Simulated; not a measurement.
# Sn3Se: what the fields show

Input

```
crystal:
  lattice:
    - [4.6596124226, 0.0, 0.0]
    - [0.0, 4.6596124226, 0.0]
    - [0.0, 0.0, 4.6596124226]
  atoms:
    - { symbol: Sn, position: [0.0, 0.5, 0.5] }
    - { symbol: Sn, position: [0.5, 0.0, 0.5] }
    - { symbol: Sn, position: [0.5, 0.5, 0.0] }
    - { symbol: Se, position: [0.0, 0.0, 0.0] }
basis:
  ecutwfc: 420
kpoints:
  mp_grid: { grid: [10, 10, 10] }
hamiltonian:
  xc: pbesol
scf:
  occupations: { method: gaussian, width: 0.15 }
output:
  forces: true
  stress: true
  eigenvalues: true
  write_density: true
  write_potential: true
  elf: true
  volumetric_format: npy
```

Launched as:

```sh
dft run input.yaml --threads 1 --pin off --max-ram 2560MiB --backend cpu --events-out ev --progress --plain --runs-dir out
```

Below, planes, directions and counts refer to the conventional cell (a = 4.66 Å, b = 4.66 Å, c = 4.66 Å, α = 90.00°, β = 90.00°, γ = 90.00°).

Space group Pm-3m; a cell that goes back to a database of computed crystals (as listed there, or changed since), not necessarily the ambient phase.

All numbers below come from an electronic-structure code, DFT PBEsol, scalar-relativistic, plane waves, PAW.

Core electrons are frozen (PAW), and the valence fields are smoothed inside the atomic spheres.

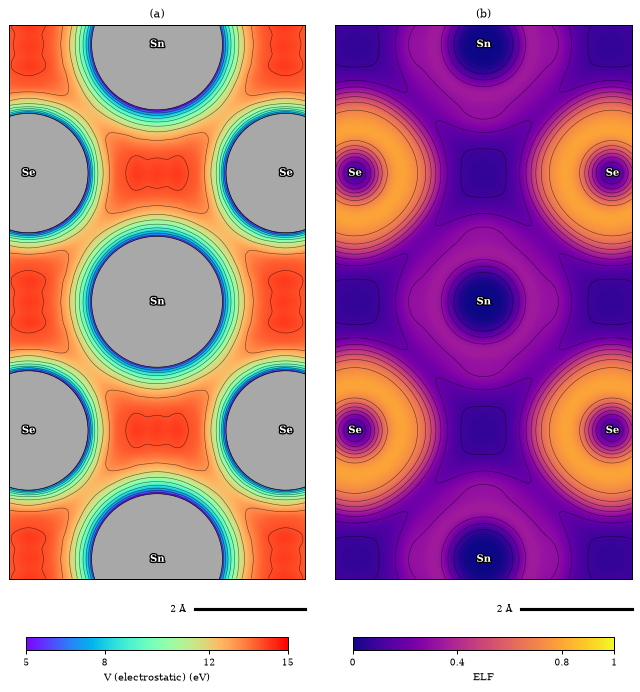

Figure 1. (a) electrostatic potential energy of an electron; (b) electron localisation function on the (100) plane of the conventional cell. Grey discs cover the atomic cores in the potential map.

**Interpret the plot.**

The plane passes through Sn and Se nuclei.
Sn–Se (3.29 Å): the ELF is about 0.20 at the midpoint: no localised pair shows between them.
Outside the cores the potential energy rises away from the atoms and is highest about 2.0 Å from the nearest atoms; its zero is arbitrary.

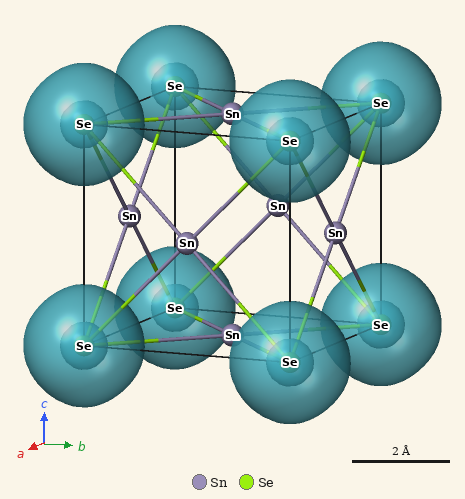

Figure 2. Isosurface of the ELF at 0.6 (cyan), seen slightly off an axis. Core shells and regions of very low density are left out. Sticks mark near contacts.

**Identify the bonds, lone pairs and shells in this picture.**

The surface consists of one region wrapped around Se (its valence shell), counted in one cell of 4 atoms. Any copies at cell faces, edges or corners count once.

**Does the calculation make it a metal, or give it a gap?**

It is metallic or semimetallic at this level of theory: no gap opens.

Cost: the PBEsol single point behind this (4 atoms in its input) took 26 s of wall time on one thread of Intel Xeon at 2.5 GHz (Skylake/Cascade Lake), with a peak memory of 0.45 GiB. The host was shared, so the time is rough. The program was a development build.
